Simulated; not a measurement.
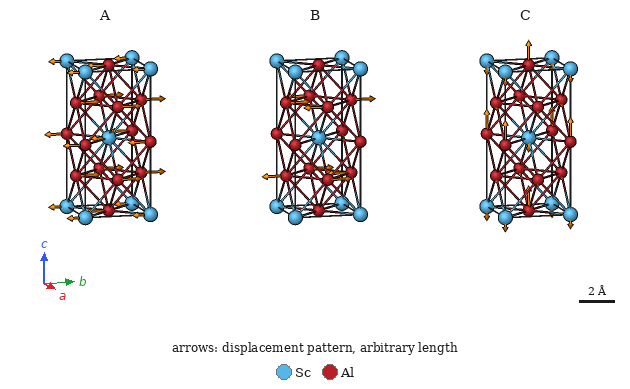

Modes of crystalline ScAl₃ relaxed at 7 GPa, space group I4/mmm (No. 139), at the zone centre (one member of each degenerate set). The orange arrows give the relative displacements of the atoms. Style: ball-and-stick. Shown: the conventional cell (2 times the calculation's cell), slightly off an axis. Lengths and directions refer to the drawn axes.

Theory: DFT LDA, scalar-relativistic, plane waves, PAW.

The frequencies depend somewhat on the k-mesh and the smearing.

> Which are infrared-active and which Raman-active?

A is E_u, infrared-active by symmetry (244 cm⁻¹). B is E_g, Raman-active by symmetry (310 cm⁻¹). C is A₂u, infrared-active by symmetry (176 cm⁻¹). The crystal has a centre of inversion, so no mode is both. In a metal the free carriers screen the infrared response.

Timing: the LDA phonon run behind this took 12 min of wall time on one thread of Intel Xeon at 2.5 GHz (Skylake/Cascade Lake), with a peak memory of 2.1 GiB. The host was shared, so the time is rough. The program was a development build.
